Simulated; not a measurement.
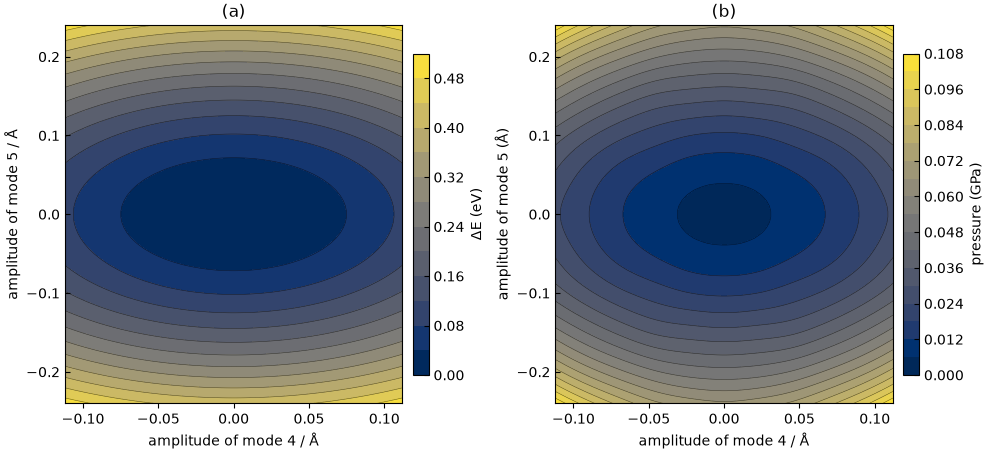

Te2Pt (P-3m1, No. 164; 6 atoms in the cell). The energy is mapped over two normal modes frozen in (zone-centre modes of the 6-atom cell of this scan, which folds in the wave vector (0, 1/2, 0) of the primitive cell). The first coordinate is: amplitude of mode 4 (75 cm⁻¹), largest displacement; the second: amplitude of mode 5 (76 cm⁻¹), largest displacement. Nothing is relaxed (the cell and all other modes fixed). Grid: 11 × 11 points; 36 points were computed and 85 follow by symmetry. Points are written as (first, second). Energies are in eV per cell, from the lowest grid point. Computed with DFT PBE, scalar-relativistic, plane waves, PAW. Settings: cutoff 420 eV, k-mesh 10×8×6 in the order of the run's cell vectors, gaussian smearing 0.15 eV, no spin polarisation.

Panel (a) is the energy and panel (b) the computed pressure on the same grid.

In the figure: filled contours. Between grid points the surface is interpolated.

> How does the pressure vary over the map, and what is it at the lowest grid point?

It runs from 0.00 GPa at (0.000 Å, 0.000 Å) to 0.11 GPa at (−0.112 Å, −0.240 Å). At the lowest grid point, (0.000 Å, 0.000 Å), it is 0.00 GPa.

PAW datasets: the set soft_1.

Run time: the run behind this (6 atoms in its input) took 13 min on 4 threads of Intel Xeon 6975P-C (Granite Rapids). The command was `dft run input.yaml --threads 4 --pin off --max-ram 8192MiB --backend cpu --events-out ev --progress --plain --runs-dir out`. The host was shared with other jobs. The program was a development build.
